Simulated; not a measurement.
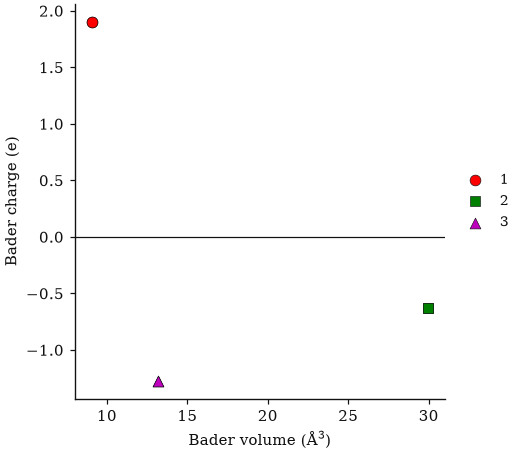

Bader charges of the atoms (positive: electrons lost), against the volumes of their basins.

Calculation on TiClO, space group Pmmn, 6 atoms in the cell, a database entry, rescaled.

Computed with an electronic-structure code: DFT with PBE, PAW plane waves, spin-polarised, 6×6×3 k mesh, 420 eV cutoff.

Which number is which element?

Answer. 1 is Ti; 2 is Cl; 3 is O. The Bader charges are Ti +1.90 e, Cl −0.63 e and O −1.27 e.

The atoms aren't at rest in this cell (largest force 0.6 eV/Å), so the relaxed material can differ.

The run behind this (6 atoms in its input) took 60 s of wall time on one thread (processor not recorded). The program was a development build.
